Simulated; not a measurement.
The compound is LaAgSO (space group P4/nmm, No. 129), taken as the end point of a relaxation with DFT, r2SCAN, plane waves, PAW.

```
CELL_PARAMETERS angstrom
4.06838 0.00000 0.00000
0.00000 4.06838 0.00000
0.00000 0.00000 9.10041
ATOMIC_POSITIONS crystal
La 0.50000 0.00000 0.13536
La 0.00000 0.50000 0.86464
Ag 0.00000 0.00000 0.50000
Ag 0.50000 0.50000 0.50000
S 0.50000 0.00000 0.69196
S 0.00000 0.50000 0.30804
O 0.00000 0.00000 0.00000
O 0.50000 0.50000 0.00000
```

Bonds are taken as Ag–S below 3 Å; La is left out of the net, as the electropositive filling of the structure; no other contact counts. Atoms with one bond or none are removed and atoms with two bonds are replaced by edges, until no such atom is left.

Derive the underlying net.

The result is a uninodal 4-connected, two-periodic (layers) net: Ag and S are 4-connected nodes. O drops out. It is the sql net, known from the square lattice. The layers lie parallel to (001).

```json
{"node": "Ag and S", "links": "4", "point symbol": "4^4.6^2", "coordination sequence": "4 8 12 16"}
```

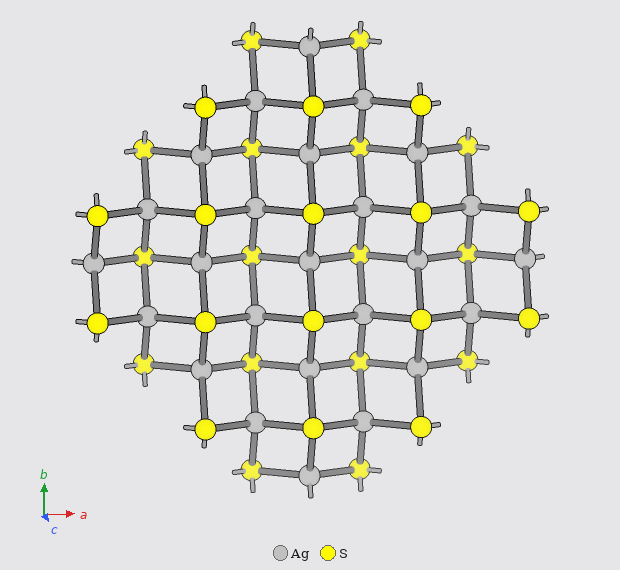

Nodes are coloured by element. One layer is drawn. Short stubs are edges that leave the cut-out.

Timing: the r2SCAN relaxation behind this (8 atoms in its input) needed 66 s of wall time on 2 threads of AMD EPYC 7R13 (Zen 3), with a peak memory of 1.1 GiB. The command was `dft run input.yaml --threads 2 --pin off --max-ram 20275MiB --backend cpu --events-out ev --progress --plain --runs-dir out`. The host was shared with other jobs. The program was a development build.
